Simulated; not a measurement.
# Nudged elastic band of Sr16Ti16O47 (charge +2) (part 4 of 4)

Continued. System: Sr16Ti16O47 (defect cell, 79 atoms in the cell, total charge +2). Method: DFT PBE, scalar-relativistic, plane waves, PAW, no spin polarisation; cutoff 420 eV, 2×2×2 k-mesh, Gaussian smearing of 0.02 eV. The structure derives from a Materials Project entry. It belongs to a series of runs on one base structure; here: climbing-image band for the jump of O by 2.47 A.

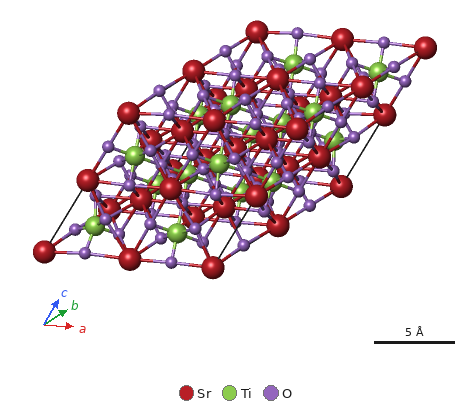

Figure 1. The starting structure (ball-and-stick view of the cell of the calculation, seen at an oblique angle).

**Output, continued**
```
  k-point 2: bands = ["-47.0220", "-47.0220", "-46.9443", "-46.9382", "-46.9181", "-46.9181", "-46.9179", "-46.9179", "-46.9154", "-46.9154", ... 185 levels left out ..., "5.7081", "5.7299", "5.7405", "5.7422", "5.7583", "5.7977", "5.8168", "5.8504", "5.8786", "5.8880", "5.9050", "6.0173", "6.0358", "6.1085", "6.1208", "6.1818", "6.1984", "6.2208", "6.2953", "6.3184", "6.3191", "6.3694", "6.3942", "6.4137", "6.4338", "6.4642", "6.4739", "6.5087", "6.5357",
      "6.5375", "6.5623", "6.5867", "6.6031", "6.6337", "6.6478", "6.6489", "6.6610", "6.6796", "6.7010", "6.7119", "6.7282", "6.7343", "6.7599", "6.7642", "6.7786", "6.7910", "6.8170", "6.8213", "6.8660", "6.8708", "6.8844", "6.9009", "6.9036", "6.9745", "7.0117", "7.1180", "7.1193", "7.1440", "7.1706", "7.3637", "7.3991", "7.4541", "7.5057", "7.5992", "7.6626", "7.6791", "7.6808", "7.7264", "7.7448",
      "7.8557", "7.9380", "7.9852", "8.0068", "8.0289", "8.0801", "8.1000", "8.1565", "8.1783", "8.1909", "8.2361", "8.2539", "8.2567", "8.2712", "8.2948", "8.3015", "8.3136", "8.3253", "8.3374", "8.3680", "8.3712", "8.3859", "8.3916", "8.4123", "8.4324", "8.4509", "8.4675", "8.4800", "8.4875", "8.5146", "8.5659", "8.5733", "8.6037", "8.6101", "8.6399", "8.6534", "8.7548", "8.7611", "8.7982", "8.8006",
      "8.8106", "9.0206", "9.0821", "9.0927", "9.1568", "9.1636", "9.1923", "9.2126", "9.2154", "9.2315", "9.2929", "9.3296", "11.9136", "11.9312", "11.9769", "11.9862", "12.0179", "12.0823", "12.0833", "12.0853", "12.1091", "12.3023", "12.4061", "12.4659", "12.8712", "12.9706", "12.9726", "12.9867", "12.9914", "13.0162", "13.0239", "13.0329", "13.0445", "13.0463", "13.0614", "13.0635", "13.0637", "13.1012", "13.1093", "13.1146",
      "13.1378", "13.1385", "13.1454", "13.1733", "13.2028", "13.2861", "13.3176", "13.4157", "13.4596", "13.4676", "13.4951", "13.5174", "13.5418", "13.5570", "13.5663", "13.5878", "13.6253", "13.6555", "13.7096", "13.7243", "13.8481", "14.1148", "14.4450", "14.4484", "14.4910", "14.4933", "14.5314", "14.5695", "14.5979", "14.7503", "14.8051", "14.8820", "14.8883", "15.0766", "15.1638", "15.1921", "15.3133", "15.4465", "15.5959", "15.6958",
      "15.7286", "15.8390", "15.8428", "15.9179", "16.0328", "16.0813", "16.0984", "16.2112", "16.2863", "16.4090", "16.5482"]
  k-point 7: bands = ["-47.0220", "-47.0220", "-46.9443", "-46.9382", "-46.9181", "-46.9181", "-46.9179", "-46.9179", "-46.9154", "-46.9154", ... 185 levels left out ..., "5.7110", "5.7348", "5.7372", "5.7448", "5.7649", "5.7843", "5.7933", "5.8132", "5.8379", "5.8957", "5.9422", "6.0159", "6.0552", "6.0800", "6.1097", "6.1146", "6.1636", "6.2328", "6.2733", "6.2938", "6.3202", "6.3633", "6.3901", "6.4069", "6.4352", "6.4514", "6.5088", "6.5135", "6.5473",
      "6.5541", "6.5961", "6.6019", "6.6252", "6.6294", "6.6534", "6.6612", "6.6778", "6.6852", "6.7020", "6.7071", "6.7281", "6.7596", "6.7674", "6.7743", "6.7786", "6.7913", "6.8016", "6.8198", "6.8625", "6.8877", "6.8918", "6.9257", "6.9487", "6.9743", "7.0323", "7.0668", "7.1118", "7.1523", "7.2378", "7.3167", "7.4020", "7.4376", "7.4462", "7.5392", "7.6402", "7.6540", "7.7280", "7.7550", "7.8003",
      "7.8224", "7.9012", "7.9417", "8.0093", "8.0273", "8.0740", "8.1269", "8.1775", "8.1946", "8.2268", "8.2326", "8.2516", "8.2580", "8.2669", "8.2791", "8.2900", "8.3074", "8.3095", "8.3335", "8.3484", "8.3521", "8.3912", "8.3915", "8.4024", "8.4192", "8.4246", "8.4668", "8.4928", "8.5214", "8.5334", "8.5433", "8.5598", "8.5783", "8.6204", "8.6456", "8.6753", "8.7262", "8.7655", "8.7894", "8.8170",
      "8.8932", "9.0807", "9.0829", "9.0862", "9.1232", "9.1472", "9.1640", "9.2146", "9.2220", "9.2390", "9.3025", "9.3290", "11.8788", "11.9197", "11.9251", "12.0408", "12.0449", "12.0680", "12.0694", "12.1212", "12.1345", "12.3714", "12.4117", "12.4270", "12.8102", "12.9196", "12.9822", "12.9952", "13.0036", "13.0063", "13.0314", "13.0324", "13.0426", "13.0439", "13.0654", "13.0765", "13.0989", "13.1048", "13.1147", "13.1222",
      "13.1323", "13.1359", "13.1787", "13.1874", "13.1890", "13.2333", "13.3230", "13.3339", "13.4782", "13.4975", "13.4994", "13.5136", "13.5274", "13.5695", "13.5808", "13.6099", "13.6111", "13.6650", "13.7199", "13.7796", "13.8096", "14.0565", "14.4036", "14.4463", "14.4902", "14.5024", "14.5236", "14.5639", "14.6391", "14.7585", "14.7909", "14.8165", "14.9559", "15.0954", "15.2076", "15.2177", "15.2794", "15.4367", "15.6305", "15.6938",
      "15.7634", "15.7851", "15.8790", "15.9380", "16.0151", "16.0294", "16.0992", "16.1196", "16.3059", "16.4843", "16.5675"]
this run last wrote the band of iteration 28 to [file]
--- NEB band (7 images, 28 band iterations, 916 SCF iterations) ---
  forward barrier  = 0.229134 eV
  backward barrier = 0.229134 eV
  lagrangian_above_aufbau_ev (what the smearing adds, to first order; not taken off the barriers): saddle image +0.000000 eV, end points +0.000000 and +0.000000 eV
  climbing image's point = of an order that was not read
  energies are F+E_penalty+E_count in eV, relative to image 0
  image     s (Å)  Δ vs image 0  max|band force component| (eV/Å)
      0    0.0000      0.000000                                 —
      1    0.6291     -0.060074                          2.178e-2
      2    1.2583      0.099642                          2.600e-2
  *   3    1.8875      0.229134                          7.130e-3
      4    2.5168      0.099642                          2.599e-2
      5    3.1460     -0.060074                          2.178e-2
      6    3.7751     -0.000000                                 —
  climbing-image geometry (image 3):
  cell:  # Å, volume = 975.9445 Å³
    - [0.0, -7.8728452177, 7.8728452177]
    - [-7.8728452177, 0.0, 7.8728452177]
    - [-7.8728452177, -7.8728452177, 0.0]
  atoms:
    - { symbol: Sr, position: [0.7440291240745216, 0.748853761547021, 0.7594631810154684] }
    - { symbol: Sr, position: [0.25414653143151333, 0.7519935388435716, 0.751126722582042] }
    - { symbol: Sr, position: [0.7535989412958005, 0.24884069917579932, 0.7488407432340874] }
    - { symbol: Sr, position: [0.2517415181609207, 0.248466902370307, 0.7484669468136933] }
    - { symbol: Sr, position: [0.5072667957448931, 0.498873333297974, 0.49800647915534724] }
    - { symbol: Sr, position: [0.7509207296092268, 0.7447317660701893, 0.24473179457185523] }
    - { symbol: Sr, position: [0.0023460077135160906, 0.49053681949374806, 0.5011463084907127] }
    - { symbol: Sr, position: [0.2635595441858891, 0.744974581178995, 0.244974596640256] }
    - { symbol: Sr, position: [0.49038424587597385, 0.005268259071410708, 0.5052682903905034] }
    - { symbol: Sr, position: [0.7440291035865071, 0.2594632178850146, 0.24885377744736736] }
    - { symbol: Sr, position: [0.003508633534697842, 0.005025422039123557, 0.5050254402827331] }
    - { symbol: Sr, position: [0.2541465733064947, 0.25112669111967745, 0.25199349480280864] }
    - { symbol: Sr, position: [0.5012803164002415, 0.5011592995192393, 0.0011593436722751038] }
    - { symbol: Sr, position: [-0.0013246464312519635, 0.5015330847361799, 0.001533125801014612] }
    - { symbol: Sr, position: [0.5072667616092983, -0.0019934764736597166, -0.0011266348405199467] }
    - { symbol: Sr, position: [0.0023460423211362214, 1.0011462949567345, 0.9905367835650728] }
    - { symbol: Ti, position: [0.8608167373154011, 0.875000057261445, 0.3750000271399684] }
    - { symbol: Ti, position: [0.3736388019537772, 0.8750000050611627, 0.37500003692189277] }
    - { symbol: Ti, position: [0.8796487082233695, 0.3734716468025822, 0.3740403943088071] }
    - { symbol: Ti, position: [0.37716067135873166, 0.37652845662435563, 0.3759596814021937] }
    - { symbol: Ti, position: [0.6290568702902521, 0.6247051918947866, 0.12470520926775841] }
    - { symbol: Ti, position: [0.879648725669174, 0.874040401381088, 0.8734716474035304] }
    - { symbol: Ti, position: [0.12911046408543325, 0.6250783289531922, 0.12507831378421624] }
    - { symbol: Ti, position: [0.3771606538524409, 0.8759596821726537, 0.8765284496253668] }
    - { symbol: Ti, position: [0.6265267950053464, 0.12372152711487722, 0.1262785793500934] }
    - { symbol: Ti, position: [0.8705044724838266, 0.37499999241204607, 0.8750000410909221] }
    - { symbol: Ti, position: [0.1352008460736825, 0.13485500682851304, 0.11514503405558049] }
    - { symbol: Ti, position: [0.3860289951329302, 0.3750000007889701, 0.8750000312027438] }
    - { symbol: Ti, position: [0.626526810584236, 0.6262785575353739, 0.6237215398276836] }
    - { symbol: Ti, position: [0.13520082767381314, 0.615145023618636, 0.6348550206238031] }
    - { symbol: Ti, position: [0.6292670648240322, 0.12492174140800283, 0.6249217260195059] }
    - { symbol: Ti, position: [0.1284671953381315, 0.12529484885642111, 0.6252948658636983] }
    - { symbol: O, position: [0.020063595264069423, 0.8750000366156306, 0.37499994026842176] }
    - { symbol: O, position: [0.5109778046886999, 0.7525418990180974, 0.497458060156476] }
    - { symbol: O, position: [-0.0012930526552430432, 0.2491243708513377, 0.499779633643315] }
    - { symbol: O, position: [0.4846450916845485, 0.2613359561864823, 0.5064526725950584] }
    - { symbol: O, position: [0.7494045695624256, 0.4978356444665954, 0.24925634347895642] }
    - { symbol: O, position: [0.0024337759171652595, 0.7435472795350642, -0.011335989030539506] }
    - { symbol: O, position: [0.24717448462655361, 0.49813320371260555, 0.24687859209300667] }
    - { symbol: O, position: [0.49761097952333055, 0.7502203325561978, 0.0008755979418935134] }
    - { symbol: O, position: [0.7697535913076305, 0.015208480024325899, 0.23479151250591968] }
    - { symbol: O, position: [-0.005357307031739533, 0.24036729135213067, 0.009632667388650387] }
    - { symbol: O, position: [0.2577219089353584, 0.002596730975203271, 0.2474032170372421] }
    - { symbol: O, position: [0.4986069403324064, 0.2475162539220476, 0.0024836823992967494] }
    - { symbol: O, position: [0.7457130205072003, 0.4950499856854932, 0.7549499666462688] }
    - { symbol: O, position: [0.2451041469773242, 0.49863674051134843, 0.7513632738803393] }
    - { symbol: O, position: [0.7421862895549229, 0.0031213966284149297, 0.7518667900974579] }
    - { symbol: O, position: [0.24649658917933664, 0.0007436189051037295, 0.7521643215729723] }
    - { symbol: O, position: [0.5109778333531746, -0.0025419438086696777, 0.2525419004720384] }
    - { symbol: O, position: [0.0024337957835867674, 0.48866399872236616, 0.24354730246352024] }
    - { symbol: O, position: [0.49761099408013326, 0.5008755882838318, 0.2502203558809194] }
    - { symbol: O, position: [0.7494045527485242, 0.7492563615041172, -0.0021643762757613816] }
    - { symbol: O, position: [-0.001293023237016633, -0.000220390783942759, 0.7491243799292064] }
    - { symbol: O, position: [0.2471744693596299, 0.7468786192907595, -0.0018668201967735887] }
    - { symbol: O, position: [0.48464512311265895, 0.006452652024737632, 0.7613359652641002] }
    - { symbol: O, position: [0.7457130029923846, 0.25494998692936993, -0.00495003797865784] }
    - { symbol: O, position: [-0.005357296165755809, 0.5096326521434613, 0.7403673026924388] }
    - { symbol: O, position: [0.24510412419046523, 0.25136327852717966, -0.0013632635875904797] }
    - { symbol: O, position: [0.4986069475412501, 0.5024836604285848, 0.7475162770306336] }
    - { symbol: O, position: [0.7697535786164975, 0.7347915512277472, 0.5152084437145269] }
    - { symbol: O, position: [0.2577218901215824, 0.7474032480256768, 0.502596698333437] }
    - { symbol: O, position: [0.7421862770214677, 0.25186681578551906, 0.5031213722843555] }
    - { symbol: O, position: [0.24649657165114722, 0.25216434379581143, 0.5007435963013623] }
    - { symbol: O, position: [-0.01252723872841377, 0.7462356689933018, 0.24623565877615944] }
    - { symbol: O, position: [0.5041144928755359, 0.7497179913678695, 0.24971798267193757] }
    - { symbol: O, position: [-0.008409474180799764, 0.2304358022323629, 0.2601691191702835] }
    - { symbol: O, position: [0.5006084579153476, 0.24964320583466998, 0.2525175144012093] }
    - { symbol: O, position: [0.7497070282621361, 0.5000136055268918, 1.3610761401494642e-5] }
    - { symbol: O, position: [-0.008409484574153192, 0.7601691259675876, 0.7304357936994856] }
    - { symbol: O, position: [0.2511281828941444, 0.4966304406203146, -0.0033695502791956655] }
    - { symbol: O, position: [0.5006084499070791, 0.7525175201465926, 0.7496432027138039] }
    - { symbol: O, position: [0.7527692608773637, -0.002517604963350961, 0.0003567627248719507] }
    - { symbol: O, position: [-0.000265706263265858, 0.24998634305843478, 0.7499863476651332] }
    - { symbol: O, position: [0.2321954934710727, -0.01016914163142911, 0.01956414599598222] }
    - { symbol: O, position: [0.4943890394103481, 0.25336951203662067, 0.7533695218425509] }
    - { symbol: O, position: [0.7527692528888483, 0.5003567691287447, 0.49748239360408353] }
    - { symbol: O, position: [0.23219548316467808, 0.5195641526618233, 0.48983084751312506] }
    - { symbol: O, position: [0.7299441189106455, 0.0037643328177275337, 0.503764318010665] }
    - { symbol: O, position: [0.253550511341759, 0.0002819696137787153, 0.5002819602135312] }
```

**Summary**

| quantity | value |
| --- | --- |
| outcome | converged |
| highest image above the start | 0.229 eV |
| highest image above the end | 0.229 eV |
| electrons treated | 632 |
| hardware | 8 threads of Intel Xeon @ 2.50GHz (Skylake/Cascade Lake), 64 GiB of memory available, shared host |
| wall time | 63 min (CPU time 7.9 h) |
| peak memory | 19 GiB |

**Notes**

Whether the highest image is a saddle point, and of what order, was not checked.
